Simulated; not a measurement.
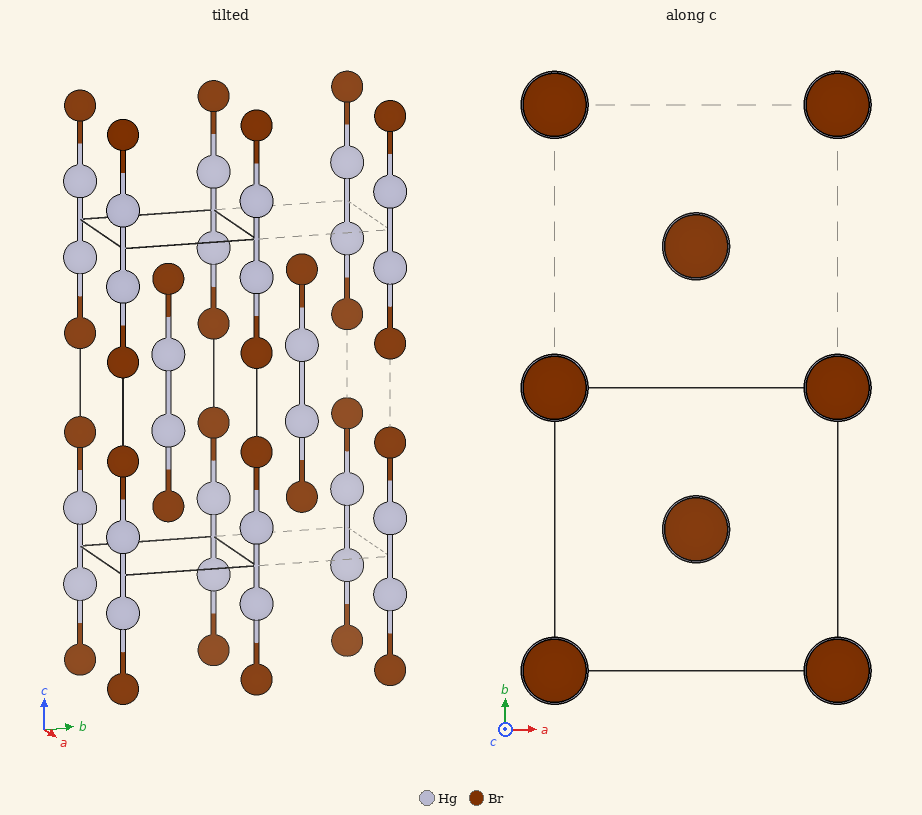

An orthographic ball-and-stick view of the structure, slightly off an axis and along the c axis. The conventional unit cell (solid box) is repeated to 1×2×1 cells. Finite groups of bonded atoms are drawn whole. Cell: a = 4.660 Å, b = 4.660 Å, c = 11.120 Å, α = 90.00°, β = 90.00°, γ = 90.00°.

Notes on the structure:

- The structure is one of HgBr.
- Space group: I4/mmm (No. 139). Lattice: body-centred tetragonal.
- One cell contains 4 Hg, 4 Br, 8 atoms in all.
- Hg is coordinated by one Br and one Hg in a linear arrangement (about 2.6 Å to Br, 2.6 Å to Hg). Every Br atom has one Hg at about 2.6 Å as neighbours.
- The bonds build separate Hg2Br2 groups.

Origin of the cell: a structure as deposited in the Crystallography Open Database. The atoms were relaxed in a fixed cell with DFT PBE+D3(BJ), scalar-relativistic, plane waves, PAW.

Timing: the PBE+D3(BJ) relaxation behind this (4 atoms in its input) took 30 s (wall time) on one thread of Arm Neoverse V2. The host was shared, and the program was a development build.
